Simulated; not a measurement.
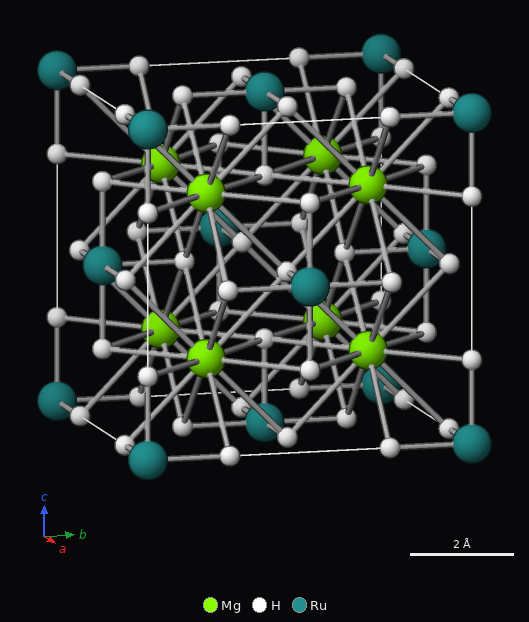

Figure 1. The starting structure (ball-and-stick view of the cell 4 times as large as that of the calculation, set on its symmetry axes, seen slightly off an axis). An atom can appear more than once, as a periodic image.

# Run report: Mg$_{2}$RuH$_{6}$, geometry relaxation (part 1 of 2)

System: Mg$_{2}$RuH$_{6}$ (Fm-3m, 9 atoms in the cell).
Method: DFT PBEsol, scalar-relativistic, plane waves, PAW, no spin polarisation.

The structure derives from a Materials Project entry. It belongs to a series of runs on one base structure; here: structure listed in a database for this formula (Fm-3m, No. 225).

**Log**
```
Engine: dft, aarch64-unknown-linux-gnu
Pseudopotentials: kind: paw
Pseudopotential: Mg, paw, valence charge 10, recommended cutoff 420 eV (normal), Mg.paw
Pseudopotential: H, paw, valence charge 1, recommended cutoff 420 eV (normal), H.paw
Pseudopotential: Ru, paw, valence charge 16, recommended cutoff 420 eV (normal), Ru.paw
Functional definition: PBEsol
  exchange = pbesol_x
  correlation = pbesol_c
Crystal: 9 atoms, lattice volume = 71.714 Å³
Basis set: ecut = 420 eV, 1411 PW (Γ), exchange–correlation on 64×64×64 points (8 copies of the dense FFT grid, shifted against one another)
Bands: 30, of which v1, the nominal top of the filled ones, is band 21 counted from 1 (20 counted from 0)
Symmetry: 48 space group operations
Space group: Fm-3m (ITA 225), of the structure as read, at distance tolerance 4.2e-5 Å
k-points: 16 of 216
Non-local potential: Mg, projectors of the file, l = 0: 3, l = 1: 2, l = 2: 1
Non-local potential: H, projectors of the file, l = 0: 2, l = 1: 1
Non-local potential: Ru, projectors of the file, l = 0: 3, l = 1: 2, l = 2: 2, l = 3: 1
PAW form: soft (Blöchl's): semilocal exchange-correlation on the pseudo side does not see the compensation charge
PAW frozen core: Mg, regenerated for the run's functional, and the local potential with it (the file was generated under x = pbe(κ = 0.804, μ = 0.2195149727645171), c = pbe(β = 0.06672455060314922))
PAW frozen core: Ru, regenerated for the run's functional, and the local potential with it (the file was generated under x = pbe(κ = 0.804, μ = 0.2195149727645171), c = pbe(β = 0.06672455060314922))
PAW one-centre angular grid: Mg, 110 points (default); XC on 64 Gauss nodes
PAW one-centre angular grid: H, 110 points (default); XC on 64 Gauss nodes
PAW one-centre angular grid: Ru, 590 points (default); XC on 64 Gauss nodes
Initial density: superposition of atomic densities (neutral atoms: chi_scale 0, normalization atom), corrected by the library's trained network
Initial wavefunctions: pseudopotential atomic-orbital guess
Functional: x = pbesol(κ = 0.804, μ = 0.12345679012345678), c = pbesol(β = 0.046)
SCF iter   1: F=—  HF=-9737.905489 eV  |F-HF|=—  |Δ(HF+E_count)|=         —  Δρ=8.64e-3  dr2=3.28e-2  ethr=1.77e-3  ⟨swp⟩=6.1  Hψ=2250  notcnv=0
preconditioner: auto → none  [insulator: Δε(μ)=3.054 eV  Ē_g=10.163 eV  σ=0.020 eV  W_gap=1.00  n_scr=14 (ndim 8)  ℏωp=18.6 eV  f_vac=0.003  D(μ)=0.00/eV (n_scr^D=0)  ε∞_Penn≈4.4]
SCF iter   2: F=—  HF=-9737.897292 eV  |F-HF|=—  |Δ(HF+E_count)|=   8.20e-3  Δρ=3.84e-3  dr2=6.27e-3  ethr=7.82e-5  ⟨swp⟩=1.9  Hψ=676  notcnv=0  defer=44
SCF iter   3: F=—  HF=-9737.895660 eV  |F-HF|=—  |Δ(HF+E_count)|=   1.63e-3  Δρ=3.02e-4  dr2=3.41e-5  ethr=1.49e-5  ⟨swp⟩=2.0  Hψ=653  notcnv=0  defer=55
SCF iter   4: F=—  HF=-9737.895650 eV  |F-HF|=—  |Δ(HF+E_count)|=   1.07e-5  Δρ=4.37e-5  dr2=7.26e-7  ethr=8.13e-8  ⟨swp⟩=2.5  Hψ=743  notcnv=0  defer=55
iter 5 did not close the SCF: its close was put off for the readings that it lacked (scf_convergence_deferred on its scf_iter line)
SCF iter   5: F=-9737.895650 eV  HF=-9737.895650 eV  |F-HF|=1.67e-9  |Δ(HF+E_count)|=   3.59e-7  Δρ=7.92e-6  dr2=1.77e-8  ethr=1.73e-9  ⟨swp⟩=2.0  Hψ=544  notcnv=0  defer=55
SCF iter   6: F=-9737.895650 eV  HF=-9737.895650 eV  |F-HF|=8.73e-11  |Δ(HF+E_count)|=   9.50e-9  Δρ=1.44e-6  dr2=6.04e-10  ethr=4.21e-11  ⟨swp⟩=6.1  Hψ=2067  notcnv=0
SCF 1 converged in 6 iterations: F = -9737.895650 eV  dr2 = 6.04e-10
  greatest PAW one-centre occupation: 1.000 electrons in one spin orbital (limit 2), on the Mg atom at site 1 (counted from 0), in its partial waves of l = 0
relax step   1: F+E_penalty+E_count = -9737.89565010 eV  Δ(F+E_penalty+E_count) = +0.000e0 eV  max|allowed force component| = 1.022e-1 eV/Å  Δτ_max = 0.0000 Å  P = -0.001 GPa  Ω = 71.714 Å³  (6 SCF iters, dr2 threshold 1.00e-7 eV, accepted)
Crystal: 9 atoms, lattice volume = 70.276 Å³
Basis set: ecut = 420 eV, 1363 PW (Γ), exchange–correlation on 64×64×64 points (8 copies of the dense FFT grid, shifted against one another)
Initial density: handed on by an earlier stage of this run
Initial wavefunctions: those handed on with the density
iter 1 solved again at ethr=6.04e-5 eV; its pass at ethr=3.10e-3 eV (dr2=2.54e-2 eV) is discarded
SCF iter   1: F=—  HF=-9737.900771 eV  |F-HF|=—  |Δ(HF+E_count)|=         —  Δρ=4.67e-3  dr2=2.46e-2  ethr=6.04e-5  ⟨swp⟩=2.0  Hψ=2084  notcnv=0
preconditioner: auto → none  [insulator: Δε(μ)=2.936 eV  Ē_g=10.227 eV  σ=0.020 eV  W_gap=1.00  n_scr=14 (ndim 8)  ℏωp=18.8 eV  f_vac=0.000  D(μ)=0.00/eV (n_scr^D=0)  ε∞_Penn≈4.4]
SCF iter   2: F=—  HF=-9737.897048 eV  |F-HF|=—  |Δ(HF+E_count)|=   3.72e-3  Δρ=1.76e-3  dr2=2.85e-3  ethr=5.87e-5  ⟨swp⟩=2.0  Hψ=622  notcnv=0
SCF iter   3: F=—  HF=-9737.896583 eV  |F-HF|=—  |Δ(HF+E_count)|=   4.65e-4  Δρ=2.45e-4  dr2=2.98e-5  ethr=6.79e-6  ⟨swp⟩=1.4  Hψ=492  notcnv=0
SCF iter   4: F=—  HF=-9737.896581 eV  |F-HF|=—  |Δ(HF+E_count)|=   1.23e-6  Δρ=3.14e-5  dr2=5.52e-7  ethr=7.09e-8  ⟨swp⟩=2.2  Hψ=764  notcnv=0
iter 5 did not close the SCF: its close was put off for the readings that it lacked (scf_convergence_deferred on its scf_iter line)
SCF iter   5: F=-9737.896581 eV  HF=-9737.896581 eV  |F-HF|=8.40e-10  |Δ(HF+E_count)|=   3.09e-8  Δρ=4.72e-6  dr2=5.42e-9  ethr=1.31e-9  ⟨swp⟩=2.0  Hψ=731  notcnv=0
SCF iter   6: F=-9737.896581 eV  HF=-9737.896581 eV  |F-HF|=2.73e-11  |Δ(HF+E_count)|=   1.72e-9  Δρ=5.00e-7  dr2=6.94e-11  ethr=1.29e-11  ⟨swp⟩=1.2  Hψ=1281  notcnv=0
SCF 2 converged in 6 iterations: F = -9737.896581 eV  dr2 = 6.94e-11
relax step   2: F+E_penalty+E_count = -9737.89658133 eV  Δ(F+E_penalty+E_count) = -9.312e-4 eV  max|allowed force component| = 6.386e-2 eV/Å  Δτ_max = 0.0204 Å  P = +0.657 GPa  Ω = 70.276 Å³  energy of the carried Pulay correction = +1.474e-3 eV  (6 SCF iters, dr2 threshold 6.53e-7 eV, rejected (line search))
Crystal: 9 atoms, lattice volume = 71.127 Å³
iter 1 solved again at ethr=1.68e-5 eV; its pass at ethr=3.10e-3 eV (dr2=7.04e-3 eV) is discarded
SCF iter   1: F=—  HF=-9737.900625 eV  |F-HF|=—  |Δ(HF+E_count)|=         —  Δρ=2.54e-3  dr2=7.25e-3  ethr=1.68e-5  ⟨swp⟩=2.0  Hψ=2180  notcnv=0
preconditioner: auto → none  [insulator: Δε(μ)=3.006 eV  Ē_g=10.204 eV  σ=0.020 eV  W_gap=1.00  n_scr=14 (ndim 8)  ℏωp=18.7 eV  f_vac=0.001  D(μ)=0.00/eV (n_scr^D=0)  ε∞_Penn≈4.4]
SCF iter   2: F=—  HF=-9737.899539 eV  |F-HF|=—  |Δ(HF+E_count)|=   1.09e-3  Δρ=9.51e-4  dr2=8.15e-4  ethr=1.68e-5  ⟨swp⟩=2.0  Hψ=562  notcnv=0
SCF iter   3: F=—  HF=-9737.899409 eV  |F-HF|=—  |Δ(HF+E_count)|=   1.30e-4  Δρ=1.41e-4  dr2=1.00e-5  ethr=1.94e-6  ⟨swp⟩=1.4  Hψ=494  notcnv=0
SCF iter   4: F=—  HF=-9737.899400 eV  |F-HF|=—  |Δ(HF+E_count)|=   8.48e-6  Δρ=1.85e-5  dr2=2.01e-7  ethr=2.38e-8  ⟨swp⟩=2.1  Hψ=715  notcnv=0
SCF iter   5: F=—  HF=-9737.899401 eV  |F-HF|=—  |Δ(HF+E_count)|=   1.25e-7  Δρ=2.74e-6  dr2=1.72e-9  ethr=4.77e-10  ⟨swp⟩=2.0  Hψ=710  notcnv=0
SCF iter   6: F=-9737.899401 eV  HF=-9737.899401 eV  |F-HF|=1.64e-11  |Δ(HF+E_count)|=  5.60e-10  Δρ=2.81e-7  dr2=1.51e-11  ethr=1.00e-12  ⟨swp⟩=5.1  Hψ=1698  notcnv=0
SCF 3 converged in 6 iterations: F = -9737.899401 eV  dr2 = 1.51e-11
relax step   3: F+E_penalty+E_count = -9737.89940052 eV  Δ(F+E_penalty+E_count) = -3.750e-3 eV  max|allowed force component| = 6.189e-3 eV/Å  Δτ_max = 0.0102 Å  P = +0.082 GPa  Ω = 71.127 Å³  energy of the carried Pulay correction = +5.987e-4 eV  (6 SCF iters, accepted)
Crystal: 9 atoms, lattice volume = 71.152 Å³
iter 1 solved again at ethr=2.09e-9 eV; its pass at ethr=3.10e-3 eV (dr2=8.77e-7 eV) is discarded
SCF iter   1: F=—  HF=-9737.899393 eV  |F-HF|=—  |Δ(HF+E_count)|=         —  Δρ=4.26e-5  dr2=9.12e-7  ethr=2.09e-9  ⟨swp⟩=2.0  Hψ=1957  notcnv=0
preconditioner: auto → none  [insulator: Δε(μ)=2.983 eV  Ē_g=10.189 eV  σ=0.020 eV  W_gap=1.00  n_scr=14 (ndim 8)  ℏωp=18.7 eV  f_vac=0.001  D(μ)=0.00/eV (n_scr^D=0)  ε∞_Penn≈4.4]
SCF iter   2: F=—  HF=-9737.899386 eV  |F-HF|=—  |Δ(HF+E_count)|=   6.43e-6  Δρ=1.91e-5  dr2=1.54e-7  ethr=2.09e-9  ⟨swp⟩=2.0  Hψ=586  notcnv=0
iter 3 did not close the SCF: its close was put off for the readings that it lacked (scf_convergence_deferred on its scf_iter line)
SCF iter   3: F=-9737.899386 eV  HF=-9737.899386 eV  |F-HF|=2.90e-9  |Δ(HF+E_count)|=   3.99e-8  Δρ=2.45e-6  dr2=4.07e-9  ethr=3.66e-10  ⟨swp⟩=2.0  Hψ=541  notcnv=0
iter 4 did not close the SCF: its close was put off for the readings that it lacked (scf_convergence_deferred on its scf_iter line)
SCF iter   4: F=-9737.899386 eV  HF=-9737.899386 eV  |F-HF|=9.09e-12  |Δ(HF+E_count)|=  6.48e-10  Δρ=3.17e-7  dr2=3.16e-11  ethr=9.69e-12  ⟨swp⟩=2.1  Hψ=675  notcnv=0
iter 5 did not close the SCF: its close was put off for the readings that it lacked (scf_convergence_deferred on its scf_iter line)
SCF iter   5: F=-9737.899386 eV  HF=-9737.899386 eV  |F-HF|=0.00e0  |Δ(HF+E_count)|=  1.64e-11  Δρ=6.05e-8  dr2=5.96e-13  ethr=1.00e-12  ⟨swp⟩=1.3  Hψ=485  notcnv=0
iter 6 did not close the SCF: its close was put off for the readings that it lacked (scf_convergence_deferred on its scf_iter line)
SCF iter   6: F=-9737.899386 eV  HF=-9737.899386 eV  |F-HF|=3.64e-12  |Δ(HF+E_count)|=  1.82e-12  Δρ=1.15e-8  dr2=6.03e-14  ethr=1.00e-12  ⟨swp⟩=1.0  Hψ=480  notcnv=0
SCF iter   7: F=-9737.899386 eV  HF=-9737.899386 eV  |F-HF|=0.00e0  |Δ(HF+E_count)|=  1.82e-12  Δρ=1.03e-9  dr2=5.30e-16  ethr=1.00e-12  ⟨swp⟩=1.6  Hψ=1037  notcnv=0
SCF 4 converged in 7 iterations: F = -9737.899386 eV  dr2 = 5.30e-16
relax step   4: F+E_penalty+E_count = -9737.89938643 eV  Δ(F+E_penalty+E_count) = +1.409e-5 eV  max|allowed force component| = 1.546e-3 eV/Å  Δτ_max = 0.0002 Å  P = +0.025 GPa  Ω = 71.152 Å³  energy of the carried Pulay correction = +5.725e-4 eV  (7 SCF iters, dr2 threshold 1.68e-8 eV, accepted)
Initial wavefunctions: pseudopotential atomic-orbital guess (no wavefunctions were taken with the density)
iter 1 solved again at ethr=3.66e-8 eV; its pass at ethr=3.10e-3 eV (dr2=1.54e-5 eV) is discarded
SCF iter   1: F=—  HF=-9737.898846 eV  |F-HF|=—  |Δ(HF+E_count)|=         —  Δρ=2.29e-5  dr2=4.30e-8  ethr=3.66e-8  ⟨swp⟩=3.3  Hψ=3490  notcnv=0
preconditioner: auto → none  [insulator: Δε(μ)=2.983 eV  Ē_g=10.189 eV  σ=0.020 eV  W_gap=1.00  n_scr=14 (ndim 8)  ℏωp=18.7 eV  f_vac=0.000  D(μ)=0.00/eV (n_scr^D=0)  ε∞_Penn≈4.4]
SCF iter   2: F=—  HF=-9737.898844 eV  |F-HF|=—  |Δ(HF+E_count)|=   2.76e-6  Δρ=1.15e-5  dr2=9.72e-9  ethr=1.02e-10  ⟨swp⟩=2.6  Hψ=853  notcnv=0
SCF iter   3: F=—  HF=-9737.898844 eV  |F-HF|=—  |Δ(HF+E_count)|=   4.13e-8  Δρ=1.51e-6  dr2=1.18e-9  ethr=2.31e-11  ⟨swp⟩=2.0  Hψ=619  notcnv=0
iter 4 did not close the SCF: its close was put off for the readings that it lacked (scf_convergence_deferred on its scf_iter line)
SCF iter   4: F=-9737.898844 eV  HF=-9737.898844 eV  |F-HF|=4.91e-11  |Δ(HF+E_count)|=  1.09e-10  Δρ=2.75e-7  dr2=6.28e-11  ethr=2.81e-12  ⟨swp⟩=2.5  Hψ=661  notcnv=0
iter 5 did not close the SCF: its close was put off for the readings that it lacked (scf_convergence_deferred on its scf_iter line)
SCF iter   5: F=-9737.898844 eV  HF=-9737.898844 eV  |F-HF|=0.00e0  |Δ(HF+E_count)|=  1.09e-11  Δρ=2.42e-8  dr2=2.33e-13  ethr=1.00e-12  ⟨swp⟩=1.0  Hψ=480  notcnv=0
iter 6 did not close the SCF: its close was put off for the readings that it lacked (scf_convergence_deferred on its scf_iter line)
SCF iter   6: F=-9737.898844 eV  HF=-9737.898844 eV  |F-HF|=3.64e-12  |Δ(HF+E_count)|=  1.82e-12  Δρ=6.33e-9  dr2=2.21e-14  ethr=1.00e-12  ⟨swp⟩=1.0  Hψ=480  notcnv=0
iter 7 did not close the SCF: its close was put off for the readings that it lacked (scf_convergence_deferred on its scf_iter line)
SCF iter   7: F=-9737.898844 eV  HF=-9737.898844 eV  |F-HF|=0.00e0  |Δ(HF+E_count)|=  3.64e-12  Δρ=1.47e-9  dr2=5.37e-16  ethr=1.00e-12  ⟨swp⟩=1.0  Hψ=480  notcnv=0
SCF iter   8: F=-9737.898844 eV  HF=-9737.898844 eV  |F-HF|=1.82e-12  |Δ(HF+E_count)|=  1.82e-12  Δρ=2.33e-10  dr2=8.59e-18  ethr=1.00e-12  ⟨swp⟩=2.0  Hψ=1053  notcnv=0
SCF 5 converged in 8 iterations: F = -9737.898844 eV  dr2 = 8.59e-18
relax step   5: F+E_penalty+E_count = -9737.89884356 eV  Δ(F+E_penalty+E_count) = +5.429e-4 eV  max|allowed force component| = 1.535e-3 eV/Å  Δτ_max = 0.0000 Å  P = +0.021 GPa  Ω = 71.152 Å³  stress off target by 2.06e-2 GPa  SCF on the basis re-selected at this cell (its energy is not comparable with the rows above)  (8 SCF iters)
```

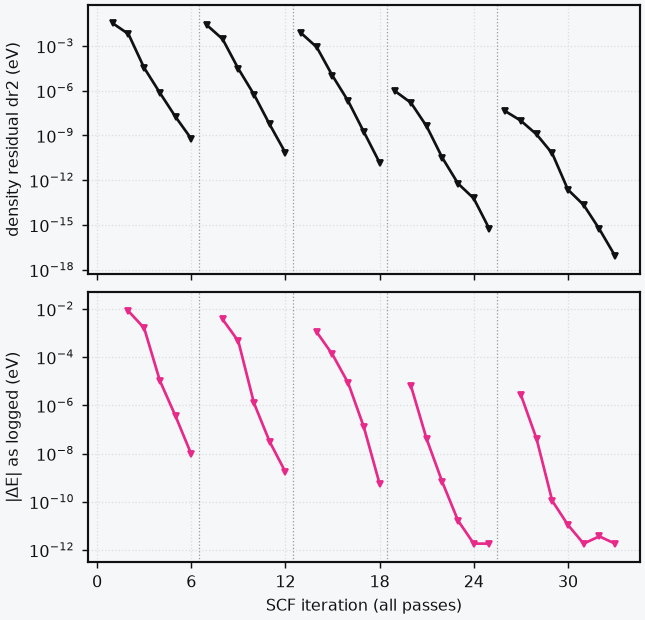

Figure 2. Convergence of the self-consistent field: density residual dr2 and size of the energy change against the SCF iteration. The dotted lines part the SCF passes of the relaxation: geometry steps, rejected trials and re-solves on a re-selected basis. The 5 passes take 6 to 8 iterations each, 33 in all.

Run time: the PBEsol cell relaxation behind this (9 atoms in its input) needed 9.1 s of wall time on one thread of Arm Neoverse V2, with a peak memory of 0.34 GiB. The command was `dft run input.yaml --threads 1 --pin off --max-ram 2560MiB --backend cpu --events-out ev --progress --plain --runs-dir out`. The host was shared, so the time is rough. The program was a development build.
